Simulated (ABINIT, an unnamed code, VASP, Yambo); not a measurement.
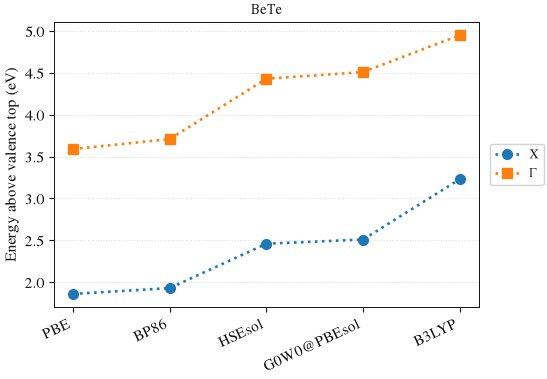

Lowest conduction level at each named k point, counted from the valence-band top at Γ, by several methods on one cell of zincblende BeTe, space group F-43m (No. 216), 2 atoms in the primitive cell; cubic a = 5.540 Å. All runs are without spin-orbit coupling and carry no moments. The cell is at 4 GPa in PBE.

| method | program | X (eV) | Γ (eV) |
| --- | --- | --- | --- |
| PBE | unnamed code | 1.86 | 3.59 |
| BP86 | ABINIT | 1.93 | 3.71 |
| HSEsol | unnamed code | 2.46 | 4.43 |
| G0W0@PBEsol | Yambo | 2.51 | 4.51 |
| B3LYP | unnamed code | 3.23 | 4.95 |

What does G0W0@PBE give? It was run as: PBE, VASP PAW PBE potentials, release 64 (Te_GW, Be_GW), 4×4×4 k mesh, 500 eV cutoff, Gaussian smearing of 0.01 eV (VASP 6.6.1), G0W0 with GW iterations 1, cutoff of the response function 200 eV, frequency points 50 and empty bands 273.

Answer. It starts from PBE, whose row gives 1.86 eV at X in another program. G0W0@PBE gives 2.70 eV at X and 4.64 eV at Γ, which is +0.84 eV from PBE at X.

How do the methods rank at X?

Answer. From low to high: PBE 1.86, BP86 1.93, HSEsol 2.46, G0W0@PBEsol 2.51, G0W0@PBE 2.70, B3LYP 3.23 eV. Too close to rank are PBE against BP86 (different programs, potentials and cutoffs) and HSEsol against G0W0@PBEsol (different programs, potentials, meshes and cutoffs).

Do the methods agree on which of these conduction levels is lowest?

Answer. Yes: all put it at X.

Settings. PBE: unnamed-code PAW, 8×8×8 k mesh, 420 eV cutoff, Gaussian smearing of 0.011 eV (unnamed code). BP86: JTH PAW PBE v2.0, 8×8×8 k mesh, 517 eV cutoff, Fermi-Dirac smearing of 0.05 eV (ABINIT). HSEsol: unnamed-code PAW, 4×4×4 k mesh, 420 eV cutoff, Fermi-Dirac smearing of 0.05 eV (unnamed code). G0W0@PBEsol: PBEsol, PseudoDojo 0.4 SR PBEsol stringent, 6×6×6 k mesh, 1442 eV cutoff, fixed occupations (Yambo), G0W0 with frequency dependence of W plasmon pole, bands in the response 114, bands in the self-energy 114, cutoff of the response matrix 15 Ry and cutoff of exchange and Vxc 106 Ry. B3LYP: unnamed-code PAW, 4×4×4 k mesh, 420 eV cutoff, Fermi-Dirac smearing of 0.05 eV (unnamed code).

These are six of the 41 methods that were run on this cell. The runs come from different programs and meshes, which adds differences of its own. Spin-orbit coupling is left out, which matters for Te. BP86, HSEsol and B3LYP: the PAW data sets were made with another functional. LDA, GGA and most meta-GGA functionals understate gaps. HSEsol and B3LYP: the k mesh is coarse, so the values aren't converged, least of all with exact exchange. G0W0@PBEsol: the k mesh is thin for GW. G0W0@PBE: the k mesh is coarse, so the values aren't converged. G0W0@PBE: bands, screening cutoff and mesh are small and nothing is extrapolated, so the quasiparticle values aren't converged. The GW runs differ in bands or cutoffs. The GW values are at finite bands, cutoffs and mesh, short of the basis limit.

Wall times with 2 atoms in the input: PBE single point in the unnamed code, 1.1 s on 2 threads; B3LYP band structure in the unnamed code, 1.9 min on 2 threads; HSEsol band structure in the unnamed code, 3.1 min on 2 threads. The times give a sense of scale, and aren't a controlled comparison. The hosts were shared with other jobs. The unnamed code was a development build.
